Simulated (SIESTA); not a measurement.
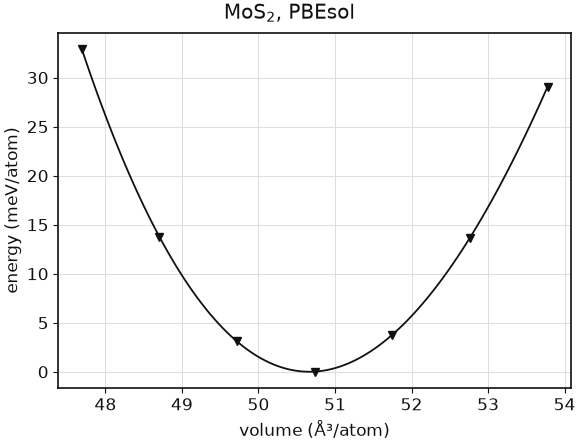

**Figure.** Energy against volume for MoS₂, space group P-6m2 (No. 187).

A third-order Birch–Murnaghan fit gives V0 = 50.66 Å³/atom, B0 = 54.2 GPa and B′ = 4.4. The energy is 32.94 meV/atom at volume 47.69 Å³/atom and 29.09 meV/atom at 53.78 Å³/atom; the lowest computed point is at volume 50.73 Å³/atom (0.01 meV/atom), in a single well.

Computed with SIESTA 5.4.2: DFT in numerical atomic orbitals with pseudopotentials, no spin polarisation; energies at scaled volumes of the given cell, shape and fractions fixed, counted from the fit's minimum, third-order Birch-Murnaghan fit. Level: PBEsol.

k mesh 10×10×2; occupations Fermi–Dirac; smearing width 0.05 eV; potentials PseudoDojo 0.4 standard, converted to PSML, two zetas on semicore shells; program settings basis DZP, mesh cutoff 800 Ry.

Cell as given: a = 3.184 Å, b = 3.184 Å, c = 17.335 Å, α = 90.00°, β = 90.00°, γ = 120.00°; 3 atoms.

Note: mulliken charges mean little with such far-reaching orbitals; the atomic fractions, and in a volume scan the shape, are frozen while scaling, which makes layered, chain and framework solids too stiff.

A run of the PBEsol equation of state behind this (3 atoms in its input) took 4.9 min (wall time) on one thread of Arm Neoverse V2. The host was shared with other jobs.
